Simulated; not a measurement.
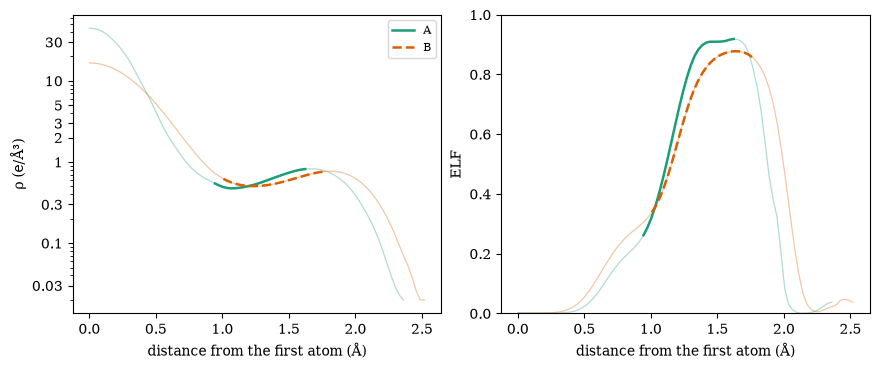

Figure 1: ZnSnP2. Valence pseudo-density and ELF along straight lines between neighbouring atoms. Thin, pale parts lie inside the atomic spheres.

Space group I-42d; a cell that goes back to a database of computed crystals (as listed there, or changed since), not necessarily the ambient phase.

Computed with an electronic-structure code, DFT PBEsol, scalar-relativistic, plane waves, PAW.

In a PAW calculation such maps are meaningful between the atoms, not at the nuclei.

**Which curve belongs to which contact (Sn–P and Zn–P)? The first atom named is at distance zero.**

Curve A: Zn–P (2.36 Å): ρ is about 0.5 e/Å³ halfway; the ELF peaks at about 0.90 in the valence shell of P, 0.7 Å from its nucleus, and is about 0.65 at the midpoint. Curve B: Sn–P (2.52 Å): ρ at the midpoint is about 0.51 e/Å³; the ELF peaks at about 0.90 in the valence shell of P, 0.9 Å from its nucleus, and is about 0.65 at the midpoint.

A run of the PBEsol cell relaxation behind this (8 atoms in its input) took 28 s on 4 threads of Intel Xeon 6975P-C (Granite Rapids), with a peak memory of 0.8 GiB. The host was shared, and the program was a development build.
